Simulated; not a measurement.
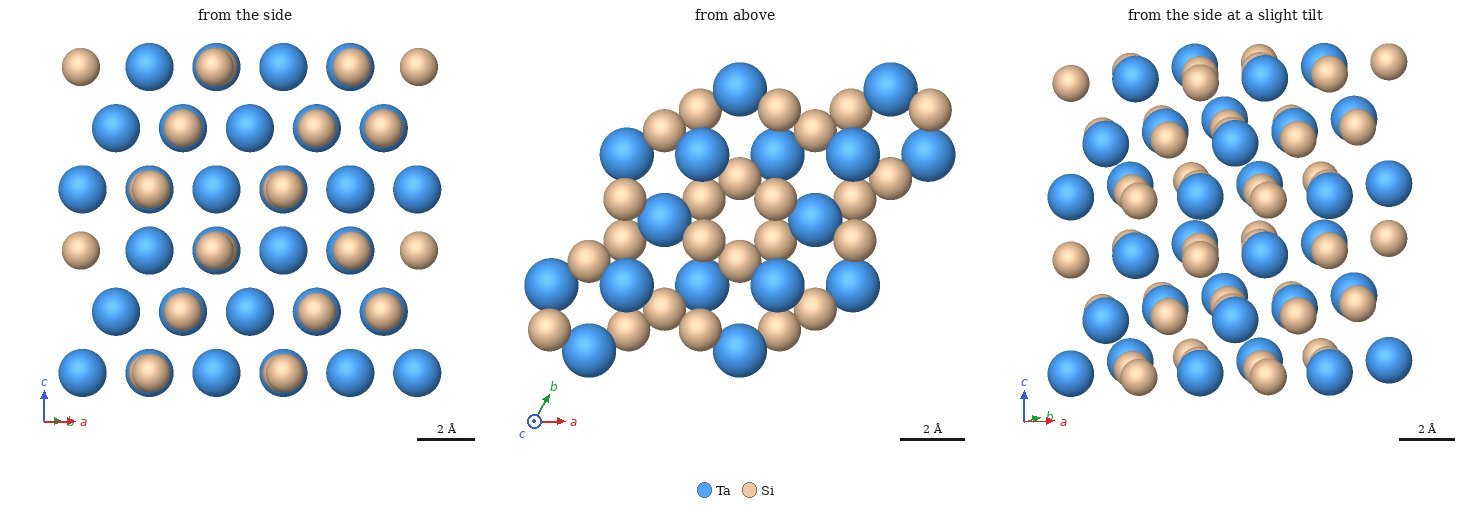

A spheres-only picture of a periodic slab, seen from the side, from above and from the side at a slight tilt. The surface normal points up in side views; the vacuum is left out. 2×2 cells are drawn in the plane, with atoms at the edges repeated.

The cell holds 6 Ta, 12 Si.

Name the terminations.

Answer. The top face ends in Si and Ta, the bottom face in Si and Ta. The two faces are alike.

What is its extent along the surface normal?

Answer. About 11 Å from the lowest to the highest atom.

Write the layer sequence, upper face first.

Answer. Six planes: TaSi2 / TaSi2 / TaSi2 / TaSi2 / TaSi2 / TaSi2.

Its origin is a structure as deposited in the Crystallography Open Database. The crystal was then opened or pressed together across a cut. The program was used for an electronic-structure calculation on it.

At this level of theory the run's own cell isn't at rest (forces up to 1.4 eV/Å), so its distances can differ from those at equilibrium, the more so the softer the solid.

Time and hardware: the r2SCAN single point behind this (18 atoms in its input) took 2.5 min of wall time on 2 threads of Arm Neoverse V2, with a peak memory of 2.1 GiB. The host was shared with other jobs. The program was a development build.
